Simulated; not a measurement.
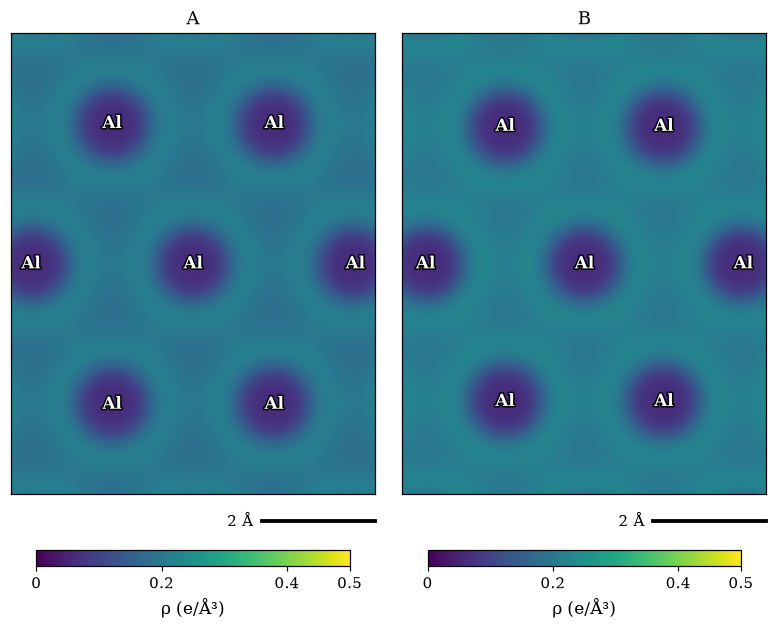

Al. The valence pseudo-density of two cells that differ in size, on the (001) plane of each (indices in the axes of the calculation cell), at one length scale and on one colour scale; one has 15.6 and the other 16.6 Å³ an atom.

Level of theory: Kohn-Sham DFT of a periodic cell, PBE0, built-in PAW.

In a PAW calculation such maps are meaningful between the atoms, not at the nuclei.

The larger cell:

```xyz
1
Lattice="0.0000 2.0248 2.0248 2.0248 0.0000 2.0248 2.0248 2.0248 0.0000" Properties=species:S:1:pos:R:3 pbc="T T T"
Al    0.0000    0.0000    0.0000
```

The smaller cell: a = 2.805 Å, b = 2.805 Å, c = 2.805 Å, α = 60.00°, β = 60.00°, γ = 60.00°.

> Which is the denser cell? Describe the effect of the change.

Panel B is the smaller cell, by 6 % in volume. From the larger cell to the smaller, Al–Al goes from 2.86 to 2.81 Å, and the density at its midpoint from 0.2 to 0.22 e/Å³; the pressure goes from −1.2 to 3.7 GPa.

Timing: of two timed runs behind this (PBE0 single point), the shorter took 8.2 s of wall time and the longer 11 s, on one NVIDIA H100 GPU, with 2 threads of AMD EPYC 7R13 (Zen 3). The hosts were shared, and the program was a development build.
